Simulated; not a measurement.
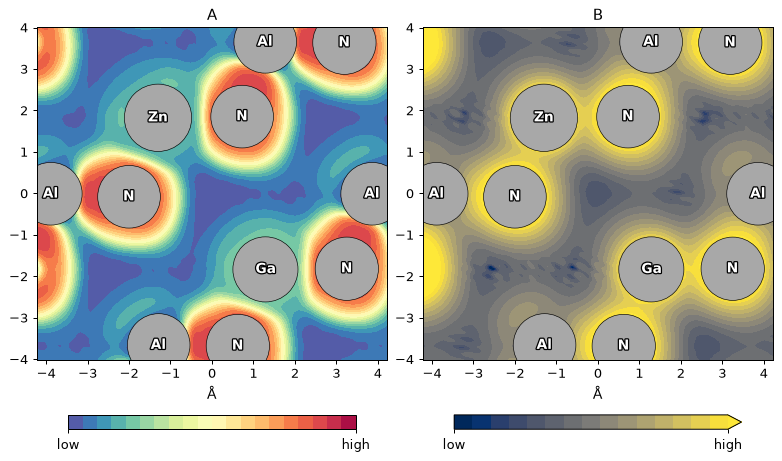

Al8ZnGa7N16 (cell with a defect): 2 fields on the (011̄) plane of the calculation cell, with unlabelled colour scales. Grey discs cover the atomic cores.

Spin-polarised.

Computed with DFT PBE, scalar-relativistic, plane waves, PAW.

Question: Which field does each panel show? The fields are: electron localisation function and valence pseudo-density.

Answer: Panel A: electron localisation function. Panel B: valence pseudo-density. From the grid: Al–N (1.89 Å): ρ is about 0.69 e/Å³ halfway; the ELF peaks at about 0.90 between the atoms. Ga–N (1.96 Å): ρ is about 0.75 e/Å³ halfway; the ELF peaks at about 0.85 in the valence shell of N, 0.7 Å from its nucleus, and is about 0.45 at the midpoint.

A run of the PBE relaxation behind this (32 atoms in its input) took 75 s of wall time on 4 threads of Arm Neoverse V1, with a peak memory of 1.3 GiB. The host was shared, so the time is rough. The program was a development build.
